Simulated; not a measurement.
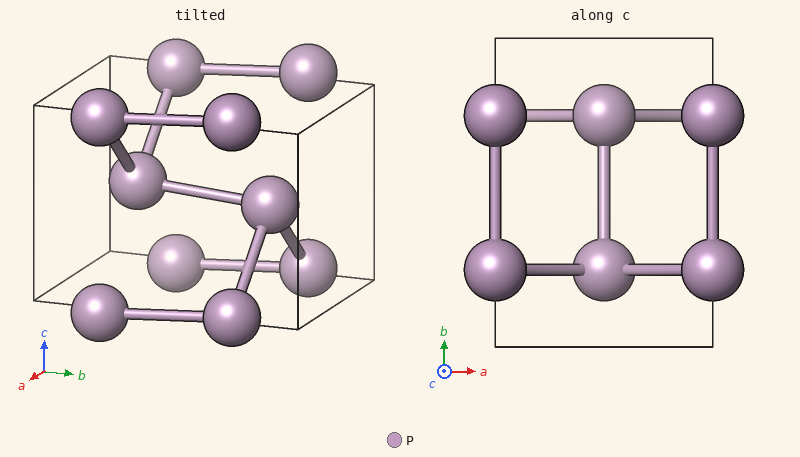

The crystal in a ball-and-stick representation, seen slightly off an axis and along the c axis. Atoms at the boundary of the conventional unit cell (the box) are drawn once for each face, edge or corner they touch.

P, space group Imma (No. 74), a = 3.413 Å, b = 4.848 Å, c = 3.440 Å, α = 90.00°, β = 90.00°, γ = 90.00°. Origin of the cell: a structure listed in the Materials Project. Earlier steps of the study may have refined or changed the cell and positions. The program was used for an electronic-structure calculation on it.

This one geometry was computed with an electronic-structure code (DFT, plane waves, PAW) at three levels of theory: PBEsol, PBE+D3(BJ) and r2SCAN.

Which level gives the highest pressure at this volume, and what does that say about its equilibrium volume?

Answer. Highest: r2SCAN (4.2 GPa), which points to the largest equilibrium volume. Lowest, with the smallest volume: PBE+D3(BJ) (0.0 GPa). Levels within 0.5 GPa of each other can't be told apart.

How does the band gap change with the level of theory?

Answer. All levels give a metal.

Collect the results in a table.

Answer.
| level | cutoff (eV) | k-mesh of the run's cell | gap (eV) | pressure (GPa) |
| --- | --- | --- | --- | --- |
| PBEsol | 420 | 18×18×18 | metal | 1.9 |
| PBE+D3(BJ) | 420 | 18×18×18 | metal | 0.0 |
| r2SCAN | 500 | 18×18×18 | metal | 4.2 |

Gaps are taken on the k-mesh, the band path or extra points of each run.

Wall-clock times with 2 atoms in the input: PBEsol single point, 40 s on one thread of Intel Xeon Platinum 8488C (Sapphire Rapids); r2SCAN single point, 66 s on one thread of Intel Xeon Platinum 8488C (Sapphire Rapids); PBE+D3(BJ) single point, 93 s on one thread of Intel Xeon Platinum 8259CL (Skylake/Cascade Lake). This isn't a like-for-like benchmark. The hosts were shared, so the times are rough. The program was a development build.
